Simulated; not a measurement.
Start from this file.

```
Cs O
1.0
     4.25187    0.00000    0.00000
    -2.12593    3.68222    0.00000
     0.00000    0.00000   22.59229
Cs O
6 3
Direct
  0.33333 0.66667 0.93294
  0.00000 0.00000 0.73372
  0.00000 0.00000 0.26628
  0.66667 0.33333 0.06706
  0.66667 0.33333 0.59961
  0.33333 0.66667 0.40039
  0.00000 0.00000 0.00000
  0.66667 0.33333 0.33333
  0.33333 0.66667 0.66667
```

> What would you see if this were drawn?

The structure is one of Cs2O. The lattice is rhombohedral (trigonal R) and the space group R-3m (No. 166). In the cell are 6 Cs, 3 O, which makes 3 formula units. The Cs atoms are each bonded to three O in a trigonal pyramidal arrangement at 2.88 Å. O is coordinated by six Cs in a distorted octahedral arrangement at 2.88 Å. The contacts within bonding distance build Cs2O layers parallel to (001).

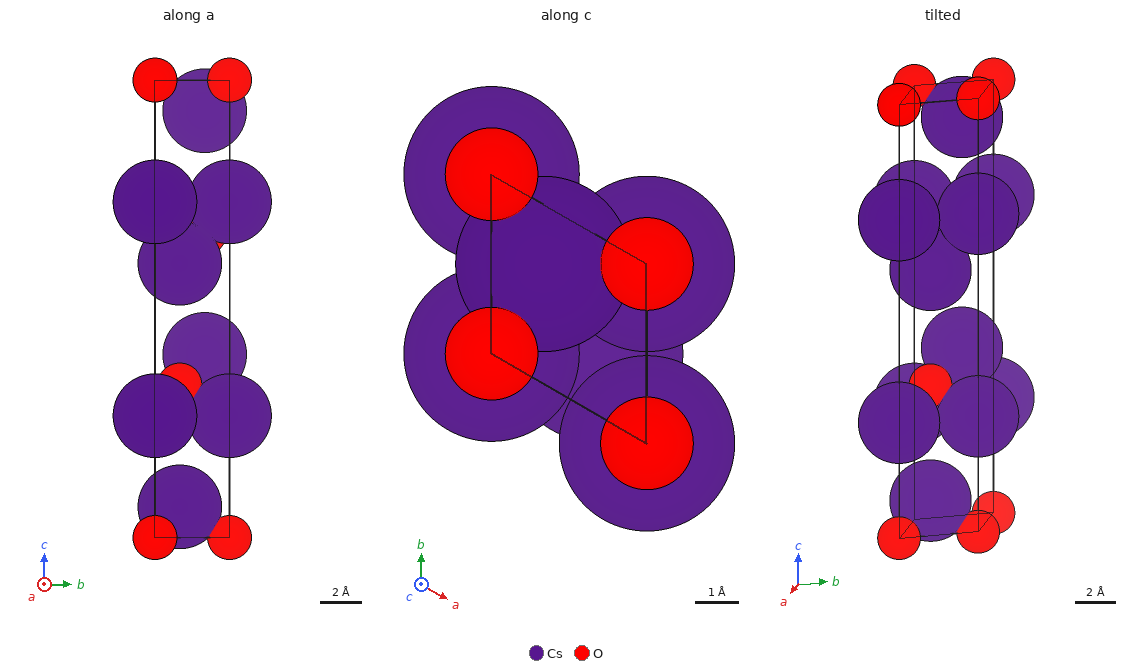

Space-filling drawing of the structure, looking along the a axis, along the c axis and slightly off an axis. One conventional unit cell is framed, with atoms on its boundary repeated. Colours: caesium purple, oxygen red.

The model was built from a structure based on an entry of the Crystallography Open Database. What is shown is the relaxed result from DFT PBE, scalar-relativistic, plane waves, PAW.

Time and hardware: a run of the PBE cell relaxation behind this (3 atoms in its input) needed 4.1 min of wall time on one thread of Intel Xeon Platinum 8488C (Sapphire Rapids). The command was `dft run input.yaml --threads 1 --pin off --max-ram 2560MiB --backend cpu --events-out ev --progress --plain --runs-dir out`. The host was shared, so the time is rough. The program was a development build.
